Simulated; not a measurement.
Geometry relaxation of CHSi6 (part 3 of 3)

Continued. System: CHSi6 (slab, 8 atoms in the cell). Method: DFT PBEsol, scalar-relativistic, plane waves, PAW, spin-polarised; cutoff 420 eV, 9×9×1 k-mesh, Gaussian smearing of 0.05 eV, collinear spins. The structure derives from a Materials Project entry. The input holds or restrains some coordinates. It belongs to a series of runs on one base structure; here: CH put at a hollow Si-Si site.

Geometry of the input (Å; fractional positions):
```
3.8249  0.0000  0.0000
-1.9124  3.3125  0.0000
0.0000  0.0000  27.2211
Si 0.6667  0.3333  0.3123
Si 0.3333  0.6667  0.3415
Si 0.3333  0.6667  0.4284
Si 0.6667  0.3333  0.4564
Si 0.6667  0.3333  0.5443
Si 0.3333  0.6667  0.5690
C  0.0000  0.0000  0.5337
H  0.0000  0.0000  0.5741
```

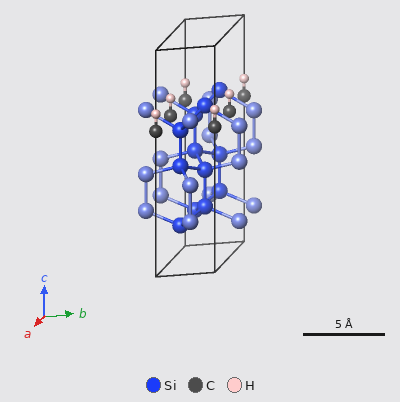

The geometry at step 4 of the log (ball-and-stick view of the 2 × 1 repeat of the cell, with the vacuum cut short, seen slightly off an axis; neighbours outside the cell are drawn fainter).

```
WARN: The output density's exchange-correlation potential varies sharply where the density is thin. Do not read a vacuum level from v_tot or v_xc, or from such a field of the output density. On a cell that repeats whose density bears no net charge and no dipole along the vacuum's axis use v_es (v_loc + v_h of the components); under efield.dipole_correction with no amplitude use v_es + v_field, which holds any external_charges[].barrier, or the levels of the report's work_function block, which leave it out; under a non-zero efield.amplitude the vacuum is tilted and has no level; on a cell that repeats and bears such a dipole with no correction it is tilted too, and efield.dipole_correction with no amplitude gives each side of its ramp a level where efield: is served; in a cell that repeats whose density bears a net charge (total_charge, or a fill off its count) it is curved and has none; of a slab under crystal.periodic whose density bears no net charge use v_es, which has a level on each side, short of where the two are joined; of another it falls or rises all the way out and has none; of a slab beside external_charges read slab_vacuum_level instead, which it has where they leave it neutral. The grid or the basis barely resolves most such structure, and the values can differ between equally converged runs; as a rule a tighter scf.convergence.dr2_threshold does not remove it. Where the density itself ripples (under the LDA too) a higher basis.ecutwfc lessens it. The files hold the spikes' plane waves up to the density's cutoff. Files: v_tot_of_output_density and the like, and their columns of v_z.tsv (output.write_potential); v_xc_of_output_density and the like, and their columns of v_comp_z.tsv (output.write_potential_components). Measured: with its Gaussian average of σ = 0.25 Å subtracted twice, the exchange-correlation potential is over 0.1 eV at 84 of the grid points where the equally averaged density (valence and model cores) is under 1e-3 e/Å³, and 0.271 eV at the most among them, at an averaged density of 4.6e-9 e/Å³. The input density's (outcome.potential() and, of a run that writes arrays, v_tot and v_xc) is over 0.1 eV, so measured, at 177 points of its own thin density, 0.185 eV at the most. See output.write_potential in the manual, Limitations
SCF converged after 2 iterations
Stability not checked: this state was not tested for a lower state beside it, because the mixer in use, unlike msr1, does not test its closes by its own steps (another_mixer; see scf.mixing.algorithm and scf.lower_state_search)
Magnetization: 1.0213 μB (15.0107 up, 13.9893 down)
Absolute magnetization: 1.0394 μB (∫|ρ↑−ρ↓|, with the PAW one-centre terms)
Spin contamination: 0.0105 ħ² per cell (⟨S²⟩ above its minimum at these occupations)
Per-site moments (μB) at R_I (Å): [(0.22134923658399336, 0.9684117025591464), (0.03516355635288121, 0.9684117025591464), (0.05420776375921429, 0.965101546238127), (0.0207500225678806, 0.9644603443552785), (0.01972226048991864, 0.9240163846913129), (0.021237006218592553, 0.9201088619974445), (0.003624866809650229, 0.46621087324957966), (0.0004971690438851385, 0.46621087324957966)]
Free energy (F): -3985.783933 eV
Harris-Foulkes:  -3985.783933 eV  (|F-HF|=4.21e-8)
Internal energy: -3985.780056 eV  (E = F + TS)
E sigma→0 (E₀):  -3985.781994 eV
Entropy (-TS):   -0.003877 eV (-0.485 meV/atom)
Fermi energy:    -0.476982 eV
Dipole field:    D = 0.002763 V/Å  (p = 0.005266 e·Å, saw-weighted, corrected)
Work function:   Φ+ = 4.6019 eV   Φ− = 4.6771 eV
Levels:          The Fermi level and band energies are counted from a zero that moves with the ramp; work functions are not
--- Per-component energies (eV) ---
  E_band       = -172.229121
  E_kinetic    = 337.840277
  E_local      = -11698.764585  (includes V_loc(G=0)·N_el)
  E_nonlocal   = 185.197387
  E_hartree    = 5686.200079
  E_xc         = -382.987402
  E_vxc        = -349.422778  (∫ρ·V_xc dr)
  E_paw        = -3086.925304  (= ΣΔE_a)
  E_vpaw       = -19.413237  (= ΣTr[D̂ρ^β])
  E_aug_tail   = -0.001209  (compensation charges beyond the density's cutoff)
  E_efield     = 0.000007  (sawtooth field / dipole correction)
  E_vefield    = -0.048453  (∫n·V_field dr)
  E_ewald      = 4973.450229
  E_core_change = 0.210464  (= ΣΔE_core)
  E_smearing   = -0.003877  (= −TS)
  E_closure    = 0.000000  (closes the sum)
  Σ components = -3985.783933   (vs F -3985.783933, Δ=0.00e0)
--- Forces (eV/Å), atoms counted from 1 ---
  atom   1  Si     0.00000000     0.00000000     0.41933859
  atom   2  Si     0.00000000    -0.00000000    -0.58688070
  atom   3  Si     0.00000000    -0.00000000     0.17970166
  atom   4  Si     0.00000000     0.00000000     0.00631475
  atom   5  Si     0.00000000     0.00000000     0.00487781
  atom   6  Si     0.00000000    -0.00000000    -0.00188743
  atom   7  C      0.00000000    -0.00000000     0.00488936
  atom   8  H      0.00000000    -0.00000000    -0.02640009
  max |Σ_I F_I| component: 4.60e-5 eV/Å
--- Band table (eV; the first three rows and the last of 24) ---
  k-point 0 ↑: bands = ["-15.4185", "-12.1470", "-10.9955", "-8.3563", "-5.7921", "-5.0428", "-4.1235", "-4.1235", "-3.0959", "-1.6864", "-1.6864", "-1.1940", "-1.1940", "-0.6422", "-0.6012", "-0.6012", "-0.2232", "0.9946", "2.0361", "2.1716", "2.1716", "2.5273", "3.2770"]
  k-point 1 ↑: bands = ["-15.2919", "-12.0047", "-10.8546", "-8.3186", "-6.1029", "-5.6973", "-4.4914", "-3.6941", "-3.1407", "-2.5581", "-1.8303", "-1.6640", "-1.4813", "-1.0649", "-0.5290", "-0.4738", "0.0444", "1.5001", "2.2796", "2.6326", "2.6949", "3.0315", "3.5734"]
  k-point 2 ↑: bands = ["-14.9259", "-11.5878", "-10.4483", "-8.5119", "-7.1164", "-5.7594", "-5.1141", "-4.3661", "-3.9121", "-3.5288", "-2.4672", "-2.3264", "-1.4898", "-1.2364", "-0.7226", "0.6443", "0.6586", "1.1115", "2.1368", "2.8551", "3.2504", "3.3638", "4.0913"]
  k-point 11 ↓: bands = ["-13.4781", "-10.0279", "-9.5040", "-9.0577", "-8.1322", "-7.4471", "-7.1626", "-5.9742", "-4.8845", "-3.9435", "-3.7645", "-3.1591", "-2.0594", "-0.2119", "0.8627", "1.2015", "1.5898", "1.8194", "2.1793", "2.5763", "4.1487", "4.8523", "4.9623"]
--- Relaxed structure (7 steps of the walk, 7 accepted, 0 SCFs on fresh bases) ---
  F+E_penalty+E_count = -3985.78393291 eV   max|allowed force component| = 2.640e-2 eV/Å
  atoms:
    - { symbol: Si, position: [0.6666666666666667, 0.33333333333333337, 0.3122574066] }
    - { symbol: Si, position: [0.33333333333333337, 0.6666666666666667, 0.3415299164] }
    - { symbol: Si, position: [0.33333333333333337, 0.6666666666666667, 0.4284226886] }
    - { symbol: Si, position: [0.6666666666666667, 0.33333333333333337, 0.45681490970256194] }
    - { symbol: Si, position: [0.6666666666666667, 0.33333333333333337, 0.5427072122557094] }
    - { symbol: Si, position: [0.33333333333333337, 0.6666666666666667, 0.5864809842771855] }
    - { symbol: C, position: [-5.786385595379619e-34, -6.201829389508201e-34, 0.5565108060237591] }
    - { symbol: H, position: [-1.4744258561292241e-34, -6.977058063196727e-34, 0.5980303206550097] }
--- Löwdin populations: 8 sites ---
  site symbol       q [e]    m [muB]
     0     Si      3.9378     0.7112
     1     Si      3.9770     0.0125
     2     Si      3.9495     0.1223
     3     Si      3.9738     0.0388
     4     Si      3.5955     0.0405
     5     Si      3.7374     0.0589
     6      C      4.6331     0.0149
     7      H      0.8003     0.0016
  spilling = 0.013643 (of n_electrons = 29.000000)
```

File populations.tsv:
```
# site	symbol	l	j	q_up	q_dn
# orbitals = lowdin
# n_electrons = 29.000000
# spilling = 0.013643
0	Si	0_3S	-	0.708886	0.620311
0	Si	1_3P	-	1.615603	0.992995
1	Si	0_3S	-	0.593921	0.595649
1	Si	1_3P	-	1.400865	1.386610
2	Si	0_3S	-	0.607820	0.587064
2	Si	1_3P	-	1.428058	1.326521
3	Si	0_3S	-	0.597382	0.591778
3	Si	1_3P	-	1.408900	1.375696
4	Si	0_3S	-	0.605558	0.597136
4	Si	1_3P	-	1.212459	1.180392
5	Si	0_3S	-	0.800751	0.795686
5	Si	1_3P	-	1.097412	1.043537
6	C	0_2S	-	0.727893	0.726128
6	C	1_2P	-	1.596136	1.582958
7	H	0_1S	-	0.400923	0.399334
```

Trajectory as extended XYZ (Å, eV, eV/Å), 7 frames, from step=1 to step=7:
```
8
Lattice="3.8249 0.0000 0.0000 -1.9124 3.3125 0.0000 0.0000 0.0000 27.2211" Properties=species:S:1:pos:R:3:forces:R:3 step=1 energy=-3984.81575
Si    1.9124    1.1041    8.5000    0.0000   0.0000   0.3649
Si    0.0000    2.2083    9.2968    0.0000   0.0000  -0.6469
Si    0.0000    2.2083   11.6622    0.0000   0.0000   0.1864
Si    1.9124    1.1041   12.4243    0.0000   0.0000  -0.2323
Si    1.9124    1.1041   14.8176    0.0000   0.0000  -2.1680
Si    0.0000    2.2083   15.4882    0.0000   0.0000   0.9066
C     0.0000    0.0000   14.5282    0.0000   0.0000   0.5228
H     0.0000    0.0000   15.6282    0.0000   0.0000   1.0664
8
Lattice="3.8249 0.0000 0.0000 -1.9124 3.3125 0.0000 0.0000 0.0000 27.2211" Properties=species:S:1:pos:R:3:forces:R:3 step=2 energy=-3985.33838
Si    1.9124    1.1041    8.5000    0.0000   0.0000   0.4591
Si    0.0000    2.2083    9.2968    0.0000   0.0000  -0.8128
Si    0.0000    2.2083   11.6622    0.0000   0.0000   0.0163
Si    1.9124    1.1041   12.3718    0.0000   0.0000   0.1510
Si    1.9124    1.1041   14.7418    0.0000   0.0000  -1.8896
Si    0.0000    2.2083   15.5737    0.0000   0.0000   0.8285
C     0.0000    0.0000   14.7064    0.0000   0.0000   0.7290
H     0.0000    0.0000   15.8229    0.0000   0.0000   0.5169
8
Lattice="3.8249 0.0000 0.0000 -1.9124 3.3125 0.0000 0.0000 0.0000 27.2211" Properties=species:S:1:pos:R:3:forces:R:3 step=3 energy=-3985.58601
Si    1.9124    1.1041    8.5000    0.0000   0.0000   0.4512
Si    0.0000    2.2083    9.2968    0.0000   0.0000  -0.7308
Si    0.0000    2.2083   11.6622    0.0000   0.0000  -0.1809
Si    1.9124    1.1041   12.3691    0.0000   0.0000  -1.6623
Si    1.9124    1.1041   14.5469    0.0000   0.0000   1.4210
Si    0.0000    2.2083   15.6594    0.0000   0.0000   0.1869
C     0.0000    0.0000   14.8186    0.0000   0.0000   0.1908
H     0.0000    0.0000   15.9367    0.0000   0.0000   0.3210
8
Lattice="3.8249 0.0000 0.0000 -1.9124 3.3125 0.0000 0.0000 0.0000 27.2211" Properties=species:S:1:pos:R:3:forces:R:3 step=4 energy=-3985.75051
Si    1.9124    1.1041    8.5000    0.0000   0.0000   0.4725
Si    0.0000    2.2083    9.2968    0.0000   0.0000  -0.7925
Si    0.0000    2.2083   11.6622    0.0000   0.0000  -0.2692
Si    1.9124    1.1041   12.3304    0.0000   0.0000   0.3447
Si    1.9124    1.1041   14.6486    0.0000   0.0000   0.1761
Si    0.0000    2.2083   15.8129    0.0000   0.0000   0.0270
C     0.0000    0.0000   15.0077    0.0000   0.0000  -0.1438
H     0.0000    0.0000   16.1294    0.0000   0.0000   0.1835
8
Lattice="3.8249 0.0000 0.0000 -1.9124 3.3125 0.0000 0.0000 0.0000 27.2211" Properties=species:S:1:pos:R:3:forces:R:3 step=5 energy=-3985.77297
Si    1.9124    1.1041    8.5000    0.0000   0.0000   0.3909
Si    0.0000    2.2083    9.2968    0.0000   0.0000  -0.4922
Si    0.0000    2.2083   11.6622    0.0000   0.0000   0.4386
Si    1.9124    1.1041   12.4902    0.0000   0.0000  -0.3162
Si    1.9124    1.1041   14.8260    0.0000   0.0000  -0.1036
Si    0.0000    2.2083   15.9968    0.0000   0.0000   0.0737
C     0.0000    0.0000   15.1903    0.0000   0.0000   0.1927
H     0.0000    0.0000   16.3274    0.0000   0.0000  -0.1841
8
Lattice="3.8249 0.0000 0.0000 -1.9124 3.3125 0.0000 0.0000 0.0000 27.2211" Properties=species:S:1:pos:R:3:forces:R:3 step=6 energy=-3985.78393
Si    1.9124    1.1041    8.5000    0.0000   0.0000   0.4193
Si    0.0000    2.2083    9.2968    0.0000   0.0000  -0.5869
Si    0.0000    2.2083   11.6622    0.0000   0.0000   0.1798
Si    1.9124    1.1041   12.4350    0.0000   0.0000   0.0064
Si    1.9124    1.1041   14.7731    0.0000   0.0000   0.0049
Si    0.0000    2.2083   15.9647    0.0000   0.0000  -0.0019
C     0.0000    0.0000   15.1489    0.0000   0.0000   0.0049
H     0.0000    0.0000   16.2791    0.0000   0.0000  -0.0264
8
Lattice="3.8249 0.0000 0.0000 -1.9124 3.3125 0.0000 0.0000 0.0000 27.2211" Properties=species:S:1:pos:R:3:forces:R:3 step=7 energy=-3985.78393
Si    1.9124    1.1041    8.5000    0.0000   0.0000   0.4193
Si    0.0000    2.2083    9.2968    0.0000   0.0000  -0.5869
Si    0.0000    2.2083   11.6622    0.0000   0.0000   0.1797
Si    1.9124    1.1041   12.4350    0.0000   0.0000   0.0063
Si    1.9124    1.1041   14.7731    0.0000   0.0000   0.0049
Si    0.0000    2.2083   15.9647    0.0000   0.0000  -0.0019
C     0.0000    0.0000   15.1489    0.0000   0.0000   0.0049
H     0.0000    0.0000   16.2791    0.0000   0.0000  -0.0264
```

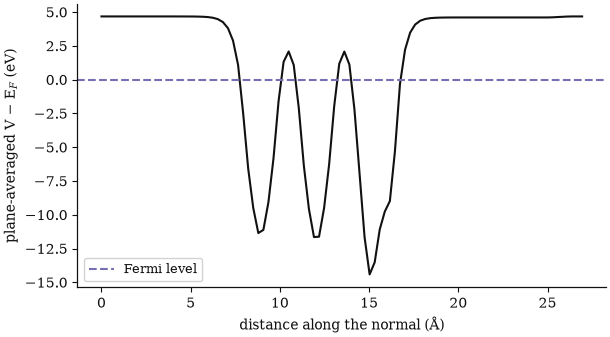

Plane average of the electrostatic potential energy of an electron across the cell, from the Fermi level. The vacuum level lies 4.60 eV above the Fermi level on the upper side and 4.68 eV on the lower.

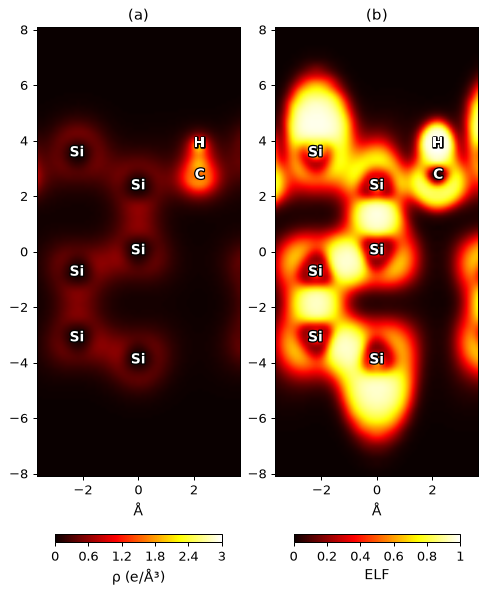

(a) valence pseudo-density; (b) electron localisation function on the (110) plane of the calculation cell, a cut from vacuum to vacuum. Atoms in the plane: Si, C and H. Si–Si (2.34 Å): ρ at the midpoint is about 0.59 e/Å³, a local maximum along the line; the ELF peaks at about 0.95 between the atoms, which marks localised, shared-pair bonding. Si–Si (2.51 Å): ρ is about 0.39 e/Å³ halfway, a local maximum along the line; the ELF peaks at about 0.75 between the atoms (localised, shared-pair bonding). The density dies away to nearly zero in the vacuum. The plotted fields are those of the smooth pseudo-waves, so they aren't physical inside the PAW spheres.

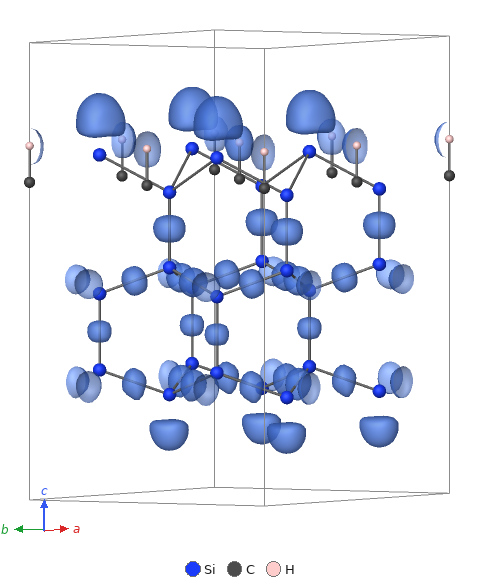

Isosurface of the electron localisation function at 0.9 (blue), seen at an oblique angle. Core shells and regions of very low density are left out. Sticks mark near contacts. Values along some short contacts: C–H (1.13 Å): the ELF climbs to about 1 towards the hydrogen (a covalent bond by its length).

Cost: the PBEsol relaxation behind this (8 atoms in its input) took 2.8 min of wall time on one thread of Intel Xeon Platinum 8488C (Sapphire Rapids), with a peak memory of 0.69 GiB. Command: `dft run input.yaml --threads 1 --pin off --max-ram 2560MiB --backend cpu --events-out ev --progress --plain --runs-dir out`. The host was shared, and the program was a development build.
